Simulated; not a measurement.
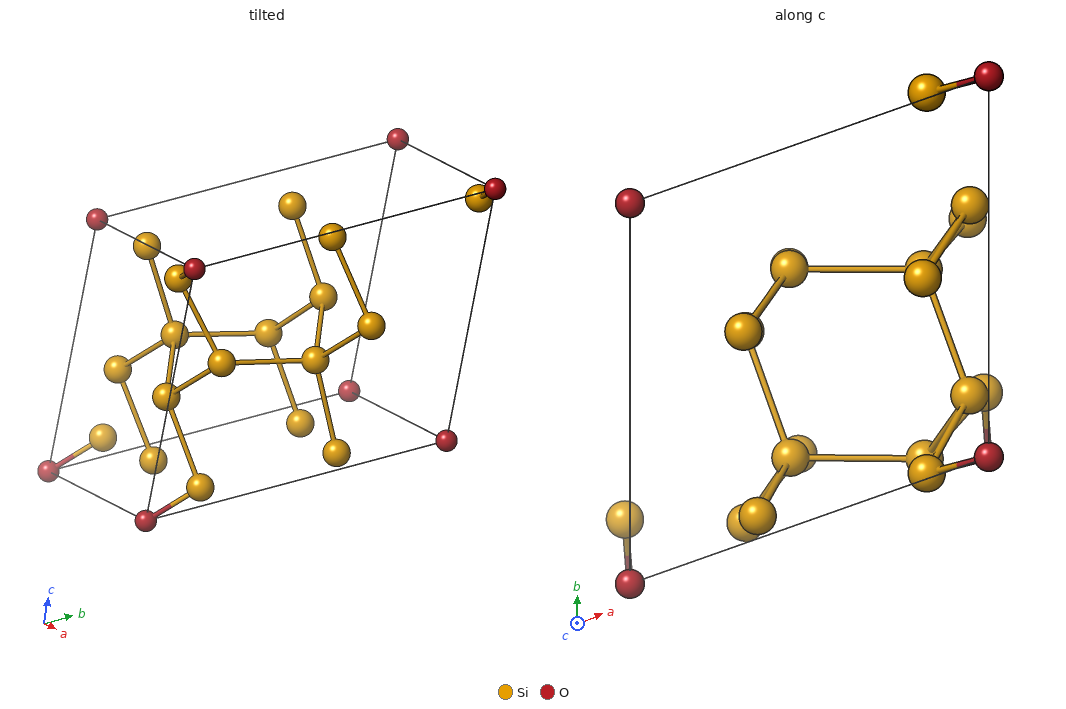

Structure drawing (ball-and-stick), viewed slightly off an axis and along the c axis. The frame is the simulation cell; atoms at its boundary are shown with their periodic copies. Cell: a = 7.699 Å, b = 7.699 Å, c = 7.699 Å, α = 60.00°, β = 60.00°, γ = 60.00°.

Notes on the structure:

It has the composition Si16O. The structure is triclinic, space group P1. Counting shared atoms by their share gives 16 Si, 1 O, or 17 atoms. O bonds to two Si in a bent arrangement at about 1.6 Å. The bonds build a three-dimensional framework.

Origin of the cell: a structure listed in the Materials Project, repeated into a supercell with a point defect put in. Later steps of the study changed the cell or its atoms. The atoms were relaxed in a fixed cell with DFT r2SCAN, scalar-relativistic, plane waves, PAW.

Timing: the r2SCAN relaxation behind this (17 atoms in its input) needed 30 s on 8 threads of Intel Xeon Platinum 8488C (Sapphire Rapids), with a peak memory of 1.7 GiB. The host was shared, and the program was a development build.
